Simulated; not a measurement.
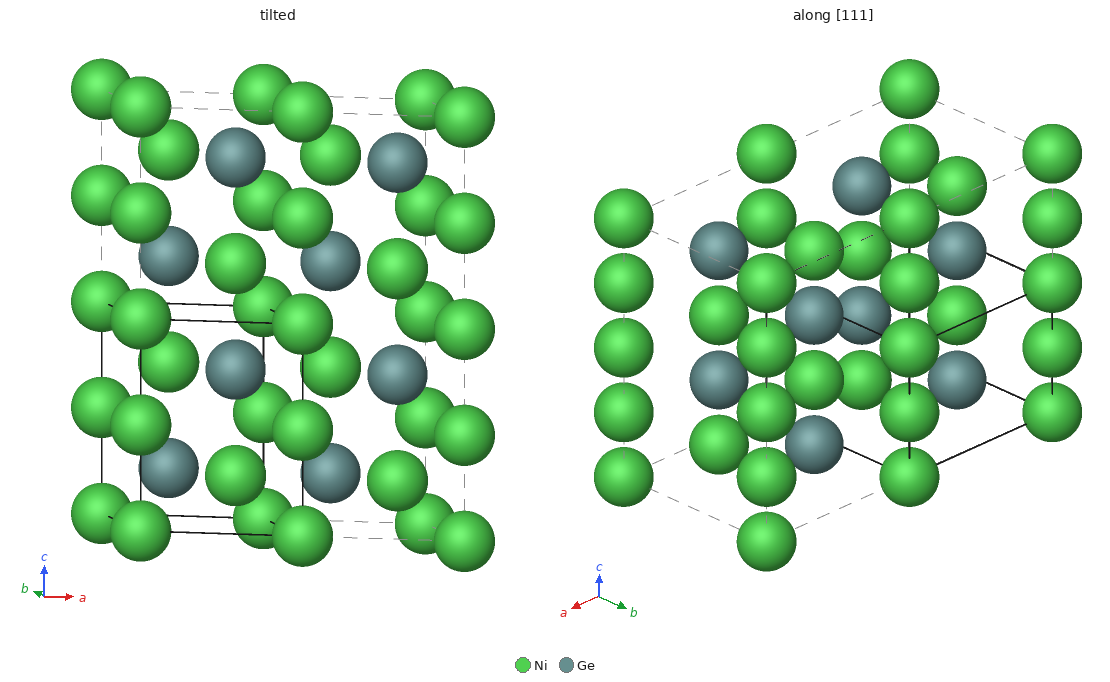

Drawn in the spheres-only manner and seen slightly off an axis and along [111]. A 2×1×2 array of cells is drawn; the conventional unit cell has the solid edges. Cell: a = 3.980 Å, b = 3.980 Å, c = 5.024 Å, α = 90.00°, β = 90.00°, γ = 120.00°.

The stoichiometry is Ni2Ge. It is primitive hexagonal, space group P6_3/mmc (No. 194). It belongs to the family called Ni₂In type. In the cell are 4 Ni, 2 Ge, which makes 2 formula units. Around each Ge lie eleven Ni at about 2.3 to 2.6 Å. Ni takes two kinds of site: 2d with six Ni and five Ge (about 2.6 Å to Ni, 2.3 to 2.5 Å to Ge); 2a with eight Ni and six Ge (about 2.5 to 2.6 Å to Ni, 2.6 Å to Ge).

Its origin is a structure listed in the Materials Project. Earlier steps of the study, as a rule a relaxation of our own, may have changed the cell and positions, so they can lie some per cent off the listed ones. It was run through an electronic-structure code as a DFT input.

Timing: a run of the r2SCAN single point behind this (6 atoms in its input) needed 78 s of wall time on one thread of Intel Xeon Platinum 8259CL (Skylake/Cascade Lake), with a peak memory of 0.68 GiB. The host was shared, so the time is rough. The program was a development build.
